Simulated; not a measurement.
## Run report: ReS2, band-structure calculation (part 2 of 3)

Continued. System: ReS2 (P-1, 24 atoms in the cell). Method: DFT PBEsol, spin-orbit coupling, plane waves, PAW; cutoff 420 eV, 6×6×2 k-mesh, Gaussian smearing of 0.02 eV. The structure derives from a Materials Project entry.

Geometry of the input (Å; fractional positions):
```
6.3324  -0.0061  -0.0008
3.1043  5.6388  -0.0035
0.1243  3.3318  12.6598
Re 0.1876  0.0655  0.2458
Re 0.3128  0.4351  0.2542
Re 0.7618  0.0369  0.2488
Re 0.6872  0.5649  0.7458
Re 0.8124  0.9345  0.7542
Re 0.2614  0.5363  0.7488
Re 0.7386  0.4637  0.2512
Re 0.2382  0.9631  0.7512
S  0.9089  0.7090  0.1571
S  0.5989  0.7825  0.8735
S  0.3669  0.7481  0.1439
S  0.1418  0.7270  0.8875
S  0.3578  0.7724  0.6125
S  0.1335  0.7525  0.3560
S  0.6331  0.2519  0.8561
S  0.8665  0.2475  0.6440
S  0.0993  0.2831  0.3734
S  0.5915  0.7916  0.3429
S  0.0911  0.2910  0.8429
S  0.4085  0.2084  0.6571
S  0.8582  0.2730  0.1125
S  0.6422  0.2276  0.3875
S  0.4011  0.2175  0.1265
S  0.9007  0.7169  0.6266
```

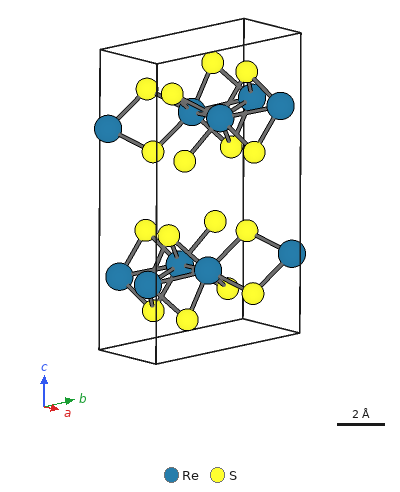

Figure 1. The input geometry (ball-and-stick view of the cell of the calculation, seen slightly off an axis).

### Output, continued
```
  k-point 0: bands = ["-69.8949", "-69.8949", "-69.8949", "-69.8949", "-69.8568", "-69.8568", "-69.8568", "-69.8568", "-69.8535", "-69.8535", ... 54 levels left out ..., "-5.0598", "-5.0598", "-4.9521", "-4.9521", "-3.5829", "-3.5829", "-3.4601", "-3.4601", "-3.1684", "-3.1684", "-3.1151", "-3.1151", "-3.0827", "-3.0827", "-3.0314", "-3.0314", "-2.6594", "-2.6594", "-2.6323", "-2.6323", "-2.5329", "-2.5329", "-2.4826", "-2.4826", "-2.2353", "-2.2353", "-2.2291", "-2.2291", "-2.1637",
      "-2.1637", "-2.1420", "-2.1420", "2.7842", "2.7842", "2.8252", "2.8252", "2.8784", "2.8784", "2.8830", "2.8830", "2.9167", "2.9167", "2.9952", "2.9952", "3.3256", "3.3256", "3.9361", "3.9361", "4.6200", "4.6200", "4.6251", "4.6251", "4.8177", "4.8177", "4.8410", "4.8410", "4.8749", "4.8749", "4.8897", "4.8897", "4.9427", "4.9427", "5.0537", "5.0537", "5.1971", "5.1971", "5.2145", "5.2145", "5.5655",
      "5.5655", "5.6553", "5.6553", "5.9113", "5.9113", "5.9214", "5.9214", "5.9830", "5.9830", "5.9905", "5.9905", "6.0914", "6.0914", "6.1328", "6.1328", "6.1875", "6.1875", "6.2669", "6.2669", "6.3224", "6.3224", "6.3719", "6.3719", "6.8943", "6.8943", "7.0301", "7.0301", "7.1177", "7.1177", "7.1758", "7.1758", "7.1872", "7.1872", "7.2892", "7.2892", "7.3377", "7.3377", "7.3971", "7.3971", "7.4792",
      "7.4792", "7.6100", "7.6100", "7.6715", "7.6715", "8.0602", "8.0602", "8.0927", "8.0927", "8.1553", "8.1553", "8.5618", "8.5618", "8.5954", "8.5954", "8.6694", "8.6694", "8.7955", "8.7955", "8.8408", "8.8408", "8.8820", "8.8820", "8.9790", "8.9790", "9.3047", "9.3047", "9.3767", "9.3767", "9.4452", "9.4452", "9.5473", "9.5473", "9.5997", "9.5997", "9.6055", "9.6055", "9.7369", "9.7369", "9.8540",
      "9.8540", "10.0997", "10.0997", "11.2506", "11.2506", "11.3951", "11.3951", "11.9080", "11.9080", "11.9286", "11.9286", "11.9448", "11.9448", "12.0322", "12.0322", "12.2254", "12.2254", "12.2350", "12.2350", "12.4076", "12.4076", "12.4387", "12.4387", "12.4974", "12.4974", "12.6047", "12.6047", "13.2265", "13.2265", "13.2972", "13.2972", "13.4435", "13.4435", "13.4996", "13.4996", "13.5117", "13.5117", "13.5292", "13.5292", "13.7229",
      "13.7229", "13.7642", "13.7642", "13.8257", "13.8257", "13.8430", "13.8430", "13.8729", "13.8729", "13.9925", "13.9925"]
  k-point 1: bands = ["-69.8949", "-69.8949", "-69.8949", "-69.8949", "-69.8568", "-69.8568", "-69.8568", "-69.8568", "-69.8535", "-69.8535", ... 54 levels left out ..., "-5.0088", "-5.0088", "-5.0087", "-5.0087", "-3.5147", "-3.5147", "-3.5144", "-3.5144", "-3.1463", "-3.1463", "-3.1463", "-3.1463", "-3.0550", "-3.0550", "-3.0545", "-3.0545", "-2.6554", "-2.6554", "-2.6553", "-2.6553", "-2.5014", "-2.5014", "-2.5013", "-2.5013", "-2.2335", "-2.2335", "-2.2333", "-2.2333", "-2.1516",
      "-2.1516", "-2.1511", "-2.1511", "2.8206", "2.8206", "2.8209", "2.8209", "2.8809", "2.8809", "2.8809", "2.8809", "2.9376", "2.9376", "2.9377", "2.9377", "3.5945", "3.5945", "3.5949", "3.5949", "4.5939", "4.5939", "4.5943", "4.5943", "4.8170", "4.8170", "4.8171", "4.8171", "4.9112", "4.9112", "4.9115", "4.9115", "4.9883", "4.9883", "4.9884", "4.9884", "5.2991", "5.2991", "5.3002", "5.3002", "5.5801",
      "5.5801", "5.5805", "5.5805", "5.9181", "5.9181", "5.9181", "5.9181", "5.9878", "5.9878", "5.9878", "5.9878", "6.1076", "6.1076", "6.1078", "6.1078", "6.2448", "6.2448", "6.2449", "6.2449", "6.3576", "6.3576", "6.3577", "6.3577", "6.9357", "6.9357", "6.9357", "6.9357", "7.1730", "7.1730", "7.1736", "7.1736", "7.2610", "7.2610", "7.2615", "7.2615", "7.3434", "7.3434", "7.3435", "7.3435", "7.5665",
      "7.5665", "7.5670", "7.5670", "7.7511", "7.7511", "7.7513", "7.7513", "8.1285", "8.1285", "8.1286", "8.1286", "8.5659", "8.5659", "8.5660", "8.5660", "8.7501", "8.7501", "8.7501", "8.7501", "8.8734", "8.8734", "8.8736", "8.8736", "9.1568", "9.1568", "9.1571", "9.1571", "9.4375", "9.4375", "9.4378", "9.4378", "9.5491", "9.5491", "9.5494", "9.5494", "9.6667", "9.6667", "9.6668", "9.6668", "10.0101",
      "10.0101", "10.0101", "10.0101", "11.3225", "11.3225", "11.3228", "11.3228", "11.9143", "11.9143", "11.9146", "11.9146", "11.9887", "11.9887", "11.9890", "11.9890", "12.2306", "12.2306", "12.2306", "12.2306", "12.4158", "12.4158", "12.4162", "12.4162", "12.5741", "12.5741", "12.5743", "12.5743", "13.3176", "13.3176", "13.3178", "13.3178", "13.3847", "13.3847", "13.3850", "13.3850", "13.5634", "13.5634", "13.5648", "13.5648", "13.6901",
      "13.6901", "13.6908", "13.6908", "13.8356", "13.8356", "13.8356", "13.8356", "13.8812", "13.8812", "13.8815", "13.8815"]
  k-point 2: bands = ["-69.8948", "-69.8948", "-69.8948", "-69.8948", "-69.8568", "-69.8568", "-69.8568", "-69.8568", "-69.8535", "-69.8535", ... 54 levels left out ..., "-4.9442", "-4.9442", "-4.8420", "-4.8420", "-3.5719", "-3.5719", "-3.4898", "-3.4898", "-3.1708", "-3.1708", "-3.1413", "-3.1413", "-3.0385", "-3.0385", "-3.0369", "-3.0369", "-2.7607", "-2.7607", "-2.7112", "-2.7112", "-2.6078", "-2.6078", "-2.5826", "-2.5826", "-2.2491", "-2.2491", "-2.2364", "-2.2364", "-2.1849",
      "-2.1849", "-2.1770", "-2.1770", "2.9502", "2.9502", "2.9741", "2.9741", "3.0076", "3.0076", "3.0631", "3.0631", "3.0746", "3.0746", "3.1020", "3.1020", "3.6696", "3.6696", "3.9822", "3.9822", "4.2899", "4.2899", "4.4466", "4.4466", "4.6673", "4.6673", "4.6739", "4.6739", "4.7691", "4.7691", "4.8053", "4.8053", "5.2492", "5.2492", "5.2796", "5.2796", "5.3383", "5.3383", "5.3501", "5.3501", "5.6099",
      "5.6099", "5.6507", "5.6507", "5.8248", "5.8248", "5.8496", "5.8496", "5.9453", "5.9453", "5.9461", "5.9461", "6.0316", "6.0316", "6.0700", "6.0700", "6.1753", "6.1753", "6.2124", "6.2124", "6.3325", "6.3325", "6.4107", "6.4107", "6.7650", "6.7650", "6.7878", "6.7878", "6.9788", "6.9788", "7.0677", "7.0677", "7.1420", "7.1420", "7.2268", "7.2268", "7.2771", "7.2771", "7.5047", "7.5047", "7.6330",
      "7.6330", "7.7528", "7.7528", "7.8647", "7.8647", "7.9920", "7.9920", "8.0465", "8.0465", "8.1848", "8.1848", "8.3524", "8.3524", "8.3617", "8.3617", "8.5461", "8.5461", "8.6007", "8.6007", "8.7708", "8.7708", "8.8091", "8.8091", "8.9256", "8.9256", "9.1480", "9.1480", "9.2135", "9.2135", "9.2315", "9.2315", "9.4636", "9.4636", "9.5050", "9.5050", "9.6774", "9.6774", "9.7266", "9.7266", "9.9378",
      "9.9378", "9.9623", "9.9623", "11.4315", "11.4315", "11.4331", "11.4331", "11.8660", "11.8660", "11.9445", "11.9445", "12.0434", "12.0434", "12.0577", "12.0577", "12.2261", "12.2261", "12.2475", "12.2475", "12.3907", "12.3907", "12.4561", "12.4561", "12.5160", "12.5160", "12.6054", "12.6054", "12.9668", "12.9668", "12.9852", "12.9852", "13.0487", "13.0487", "13.2200", "13.2200", "13.3319", "13.3319", "13.3680", "13.3680", "13.8008",
      "13.8008", "13.8144", "13.8144", "13.8683", "13.8683", "13.9210", "13.9210", "14.0338", "14.0338", "14.0808", "14.0808"]
  k-point 39: bands = ["-69.8920", "-69.8920", "-69.8920", "-69.8920", "-69.8637", "-69.8637", "-69.8637", "-69.8637", "-69.8569", "-69.8569", ... 54 levels left out ..., "-4.0797", "-4.0797", "-4.0796", "-4.0796", "-3.9642", "-3.9642", "-3.9640", "-3.9640", "-3.3105", "-3.3105", "-3.3104", "-3.3104", "-3.1491", "-3.1491", "-3.1490", "-3.1490", "-3.0064", "-3.0064", "-3.0064", "-3.0064", "-2.5759", "-2.5759", "-2.5759", "-2.5759", "-2.4956", "-2.4956", "-2.4956", "-2.4956", "-2.1356",
      "-2.1356", "-2.1355", "-2.1355", "3.7103", "3.7103", "3.7103", "3.7103", "3.7441", "3.7441", "3.7444", "3.7444", "3.9540", "3.9540", "3.9544", "3.9544", "4.1019", "4.1019", "4.1026", "4.1026", "4.2313", "4.2313", "4.2318", "4.2318", "4.5272", "4.5272", "4.5273", "4.5273", "4.8314", "4.8314", "4.8319", "4.8319", "4.9702", "4.9702", "4.9705", "4.9705", "5.3893", "5.3893", "5.3902", "5.3902", "5.5109",
      "5.5109", "5.5111", "5.5111", "5.5957", "5.5957", "5.5958", "5.5958", "5.6859", "5.6859", "5.6862", "5.6862", "5.8172", "5.8172", "5.8173", "5.8173", "6.0815", "6.0815", "6.0820", "6.0820", "6.3580", "6.3580", "6.3582", "6.3582", "6.4994", "6.4994", "6.4994", "6.4994", "6.8050", "6.8050", "6.8052", "6.8052", "6.9469", "6.9469", "6.9469", "6.9469", "7.1194", "7.1194", "7.1195", "7.1195", "7.5668",
      "7.5668", "7.5671", "7.5671", "7.8412", "7.8412", "7.8417", "7.8417", "8.0018", "8.0018", "8.0021", "8.0021", "8.1436", "8.1436", "8.1442", "8.1442", "8.3621", "8.3621", "8.3623", "8.3623", "8.6211", "8.6211", "8.6222", "8.6222", "9.0517", "9.0517", "9.0522", "9.0522", "9.1912", "9.1912", "9.1922", "9.1922", "9.3870", "9.3870", "9.3873", "9.3873", "9.4840", "9.4840", "9.4841", "9.4841", "9.5991",
      "9.5991", "9.5993", "9.5993", "11.5601", "11.5601", "11.5604", "11.5604", "11.7731", "11.7731", "11.7732", "11.7732", "11.8952", "11.8952", "11.8952", "11.8952", "12.0087", "12.0087", "12.0090", "12.0090", "12.2190", "12.2190", "12.2195", "12.2195", "12.5114", "12.5114", "12.5122", "12.5122", "12.6116", "12.6116", "12.6118", "12.6118", "12.7179", "12.7179", "12.7184", "12.7184", "13.3017", "13.3017", "13.3022", "13.3022", "13.5717",
      "13.5717", "13.5729", "13.5729", "13.8405", "13.8405", "13.8413", "13.8413", "13.9884", "13.9884", "13.9886", "13.9886"]
--- Löwdin populations: 24 sites ---
  site symbol       q [e]
     0     Re     14.5058
     1     Re     14.5058
     2     Re     14.4969
     3     Re     14.5058
     4     Re     14.5058
     5     Re     14.4969
     6     Re     14.4969
     7     Re     14.4969
     8      S      6.2393
     9      S      6.0754
    10      S      6.1394
    11      S      6.0289
    12      S      6.0289
    13      S      6.1393
    14      S      6.1394
    15      S      6.1393
    16      S      6.0755
    17      S      6.2393
    18      S      6.2393
    19      S      6.2393
    20      S      6.0289
    21      S      6.0289
    22      S      6.0754
    23      S      6.0755
  spilling = 0.009524 (of n_electrons = 216.000000)
```

### File populations.tsv
```
# site	symbol	l	j	q
# orbitals = lowdin
# n_electrons = 216.000000
# spilling = 0.009524
0	Re	0_5S	0.5	1.968834
0	Re	0_6S	0.5	0.656941
0	Re	1_5P	0.5	1.998968
0	Re	1_5P	1.5	3.996876
0	Re	2_5D	1.5	2.537466
0	Re	2_5D	2.5	3.346743
1	Re	0_5S	0.5	1.968834
1	Re	0_6S	0.5	0.656940
1	Re	1_5P	0.5	1.998968
1	Re	1_5P	1.5	3.996876
1	Re	2_5D	1.5	2.537458
1	Re	2_5D	2.5	3.346733
2	Re	0_5S	0.5	1.967443
2	Re	0_6S	0.5	0.660761
2	Re	1_5P	0.5	1.999007
2	Re	1_5P	1.5	3.997044
2	Re	2_5D	1.5	2.524104
2	Re	2_5D	2.5	3.348532
3	Re	0_5S	0.5	1.968834
3	Re	0_6S	0.5	0.656940
3	Re	1_5P	0.5	1.998968
3	Re	1_5P	1.5	3.996876
3	Re	2_5D	1.5	2.537458
3	Re	2_5D	2.5	3.346733
4	Re	0_5S	0.5	1.968834
4	Re	0_6S	0.5	0.656941
4	Re	1_5P	0.5	1.998968
4	Re	1_5P	1.5	3.996876
4	Re	2_5D	1.5	2.537466
4	Re	2_5D	2.5	3.346743
5	Re	0_5S	0.5	1.967445
5	Re	0_6S	0.5	0.660763
5	Re	1_5P	0.5	1.999007
5	Re	1_5P	1.5	3.997044
5	Re	2_5D	1.5	2.524094
5	Re	2_5D	2.5	3.348506
6	Re	0_5S	0.5	1.967445
6	Re	0_6S	0.5	0.660763
6	Re	1_5P	0.5	1.999007
6	Re	1_5P	1.5	3.997044
6	Re	2_5D	1.5	2.524094
6	Re	2_5D	2.5	3.348506
7	Re	0_5S	0.5	1.967443
7	Re	0_6S	0.5	0.660761
7	Re	1_5P	0.5	1.999007
7	Re	1_5P	1.5	3.997044
7	Re	2_5D	1.5	2.524104
7	Re	2_5D	2.5	3.348532
8	S	0_3S	0.5	1.792106
8	S	1_3P	0.5	1.478413
8	S	1_3P	1.5	2.968792
9	S	0_3S	0.5	1.805842
9	S	1_3P	0.5	1.437258
9	S	1_3P	1.5	2.832317
10	S	0_3S	0.5	1.798737
10	S	1_3P	0.5	1.452521
10	S	1_3P	1.5	2.888116
11	S	0_3S	0.5	1.808874
11	S	1_3P	0.5	1.421055
11	S	1_3P	1.5	2.799007
12	S	0_3S	0.5	1.808876
12	S	1_3P	0.5	1.421052
12	S	1_3P	1.5	2.799000
13	S	0_3S	0.5	1.798721
13	S	1_3P	0.5	1.452517
13	S	1_3P	1.5	2.888107
14	S	0_3S	0.5	1.798737
14	S	1_3P	0.5	1.452521
14	S	1_3P	1.5	2.888116
15	S	0_3S	0.5	1.798721
15	S	1_3P	0.5	1.452517
15	S	1_3P	1.5	2.888107
16	S	0_3S	0.5	1.805852
16	S	1_3P	0.5	1.437267
16	S	1_3P	1.5	2.832334
17	S	0_3S	0.5	1.792107
17	S	1_3P	0.5	1.478412
17	S	1_3P	1.5	2.968791
18	S	0_3S	0.5	1.792106
18	S	1_3P	0.5	1.478413
18	S	1_3P	1.5	2.968792
19	S	0_3S	0.5	1.792107
19	S	1_3P	0.5	1.478412
19	S	1_3P	1.5	2.968791
20	S	0_3S	0.5	1.808874
20	S	1_3P	0.5	1.421055
20	S	1_3P	1.5	2.799007
21	S	0_3S	0.5	1.808876
21	S	1_3P	0.5	1.421052
21	S	1_3P	1.5	2.799000
22	S	0_3S	0.5	1.805842
22	S	1_3P	0.5	1.437258
22	S	1_3P	1.5	2.832317
23	S	0_3S	0.5	1.805852
23	S	1_3P	0.5	1.437267
23	S	1_3P	1.5	2.832334
```

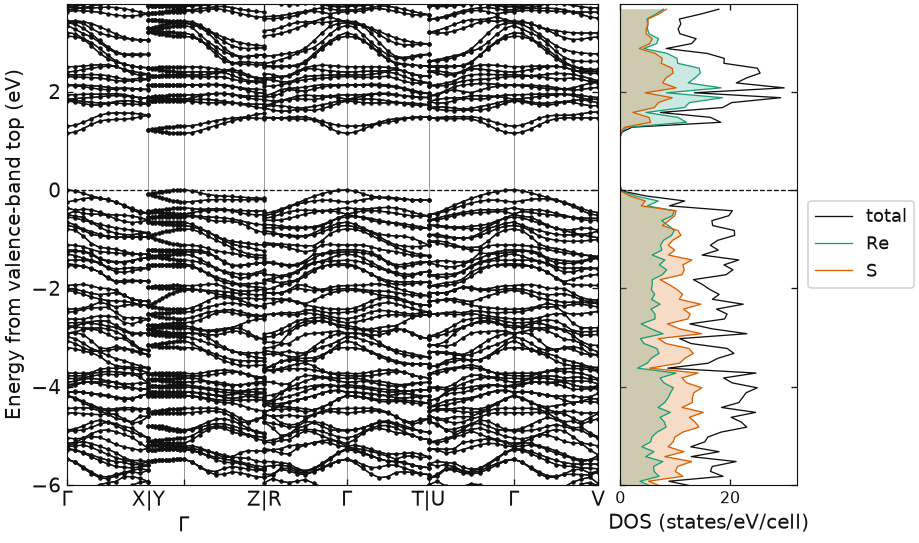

Figure 2. Band structure along Γ–X|Y–Γ–Z|R–Γ–T|U–Γ–V and density of states (projected on Löwdin-orthogonalised atomic shells), with energies from the valence-band top. There is a gap of 1.15 eV on this path, direct, at Γ.

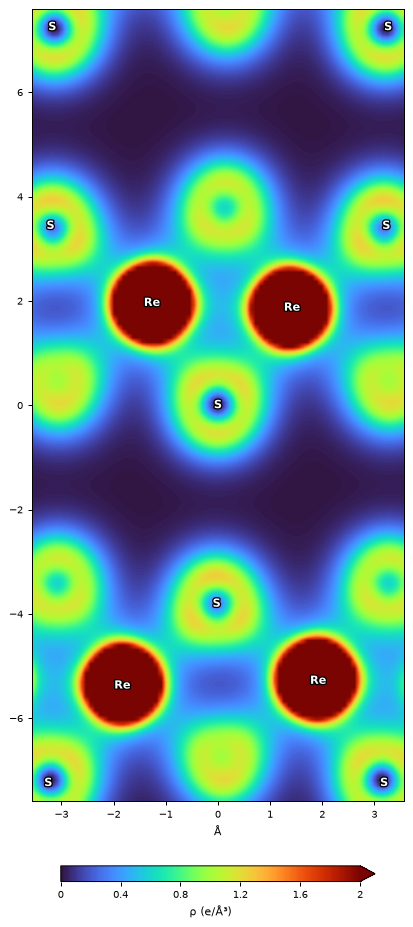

Figure 3. Valence pseudo-density on the (101) plane of the calculation cell. Re–S (2.34 Å): ρ is about 0.7 e/Å³ halfway. Re–Re (2.69 Å): ρ at the midpoint is about 0.52 e/Å³. Re–S (2.34 Å): ρ at the midpoint is about 0.7 e/Å³. Re–S (2.43 Å): ρ at the midpoint is about 0.63 e/Å³. Re–S (2.45 Å): ρ is about 0.61 e/Å³ halfway. Away from the nuclei the density in this plane falls to 0.009 e/Å³ at its lowest. The fields are those of the smooth PAW valence density.

Cost: the PBEsol single point with spin-orbit coupling behind this (24 atoms in its input) took 23 min on 8 threads of Intel Xeon at 2.5 GHz (Skylake/Cascade Lake), with a peak memory of 19 GiB. The command was `dft run input.yaml --threads 8 --pin off --max-ram 22528MiB --backend cpu --events-out ev --progress --plain --runs-dir out`. The host was shared with other jobs. The program was a development build.
